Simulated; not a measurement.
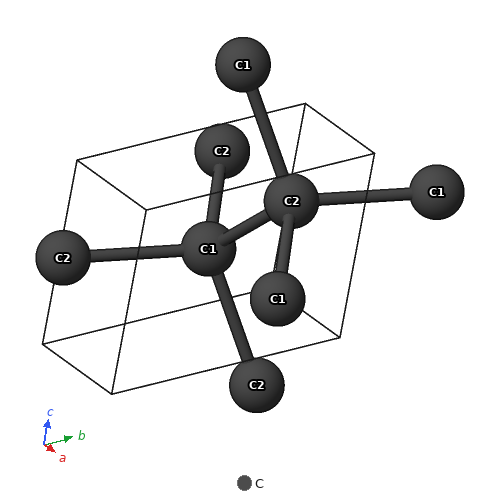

The system is C (Fd-3m, No. 227; 2 atoms in the cell); the picture shows the reference structure. The energy is mapped over two homogeneous strains (x, y and z along the cube axes). Coordinates scanned: (1) strain +e along x and -e along y; (2) strain +e along z and -e/2 along x and y. Nothing is relaxed (symmetry fixes all fractional coordinates). Grid: 9 × 9 points; 45 points were computed and 36 follow by symmetry. Points are written as (first, second). Energies: meV/atom, counted from the lowest grid point. The band gap closes in part of the range. The calculation used DFT LDA, scalar-relativistic, plane waves, PAW. Settings: cutoff 520 eV, k-mesh 12×12×12, gaussian smearing 0.05 eV, no spin polarisation.

Its coordinates:

```
CELL_PARAMETERS angstrom
0.00000 1.76577 1.76577
1.76577 0.00000 1.76577
1.76577 1.76577 0.00000
ATOMIC_POSITIONS crystal
C 0.50000 0.50000 0.50000
C 0.75000 0.75000 0.75000
```

Range: strain +e along x and -e along y from −15.00 to 15.00 %; strain +e along z and -e/2 along x and y from −7.00 to 7.00 %.

Question: What will the energy surface look like?

Answer: The lowest grid point is at (0.00 %, 0.00 %). No other kind of well shows on this grid. The highest grid point, (−15.00 %, −7.00 %), lies 926 meV/atom above the lowest. Round the minimum the two coordinates are nearly uncoupled.

```
second ↓, first →  −15.00  −11.25  −7.50  −3.75  0.00  3.75  7.50  11.25  15.00
             7.00     763     491    289    166   125   166   289    491    763
             5.25     732     448    239    112    70   112   239    448    732
             3.50     716     421    205     74    31    74   205    421    716
             1.75     715     410    187     53     8    53   187    410    715
             0.00     730     414    184     46     0    46   184    414    730
            −1.75     759     432    197     55     7    55   197    432    759
            −3.50     801     466    224     78    30    78   224    466    801
            −5.25     856     513    265    116    66   116   265    513    856
            −7.00     926     574    320    167   116   167   320    574    926
```

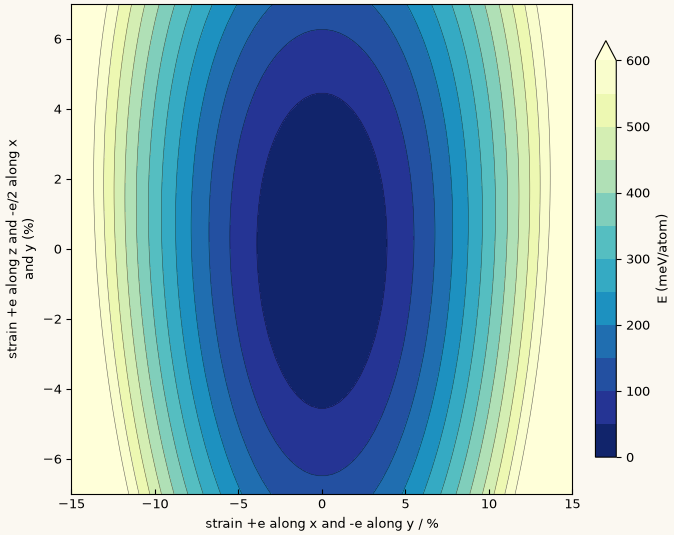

The picture shows filled contours, one colour for all values above the top of the scale. Between grid points the surface is interpolated.

The whole map (45 points run) took 86 s on 1 thread of Arm Neoverse V2 (shared host).

PAW datasets: the set soft_1.
